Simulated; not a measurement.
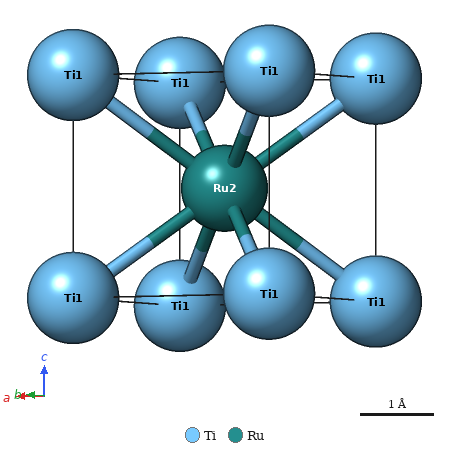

Starting structure of crystalline TiRu (set up in Pm-3m) (coarse preliminary run). The picture is a ball-and-stick view of the cell of the calculation, seen from a free direction.

Method: DFT PBE+D3(BJ), scalar-relativistic, plane waves, PAW.

The input:
```yaml
crystal:
  lattice:
    - [3.06957006, 0.0, 0.0]
    - [0.0, 3.06957006, 0.0]
    - [0.0, 0.0, 3.06957006]
  atoms:
    - { symbol: Ti, position: [0.0, 0.0, 0.0] }
    - { symbol: Ru, position: [0.5, 0.5, 0.5] }
basis:
  ecutwfc: 420
kpoints:
  mp_grid: { grid: [6, 6, 6] }
hamiltonian:
  xc: pbe
  dispersion: d3bj
scf:
  occupations: { method: gaussian, width: 0.1 }
  lower_state_search: "off"
output:
  forces: true
  stress: true
  eigenvalues: true
relax:
  adjacent_minimum: "off"
  f_tol: 0.04
  max_steps: 70
  cell: { stress_tol: 0.4 }
```

Launched with:
```bash
dft run input.yaml --threads 1 --pin off --max-ram 2048MiB --backend cpu --events-out ev --progress --plain --runs-dir out
```

What does the optimiser find from here?

No atom moves by more than 0.005 Å relative to the cell. Cell: a = b = c 3.070 → 3.047 Å (−0.7 %). Volume −2.2 %. Some distances before and after: Ti1–Ti1 3.070 → 3.047 Å, Ti1–Ru2 2.658 → 2.639 Å. The space group stays Pm-3m (No. 221). After 2 accepted moves (3 points after the start) the energy has fallen by 10.2 meV per cell of the calculation. All forces vanish by symmetry, so only the cell relaxes. The pressure goes from −4.95 to −0.15 GPa. At 1 point the geometry stayed and the basis and grid were re-selected for the new cell (energy shift of 0.2 meV per cell of the calculation at most each time). Cost: 4 s on 1 thread of Arm Neoverse V1, on a shared host, peak memory 0.29 GiB.
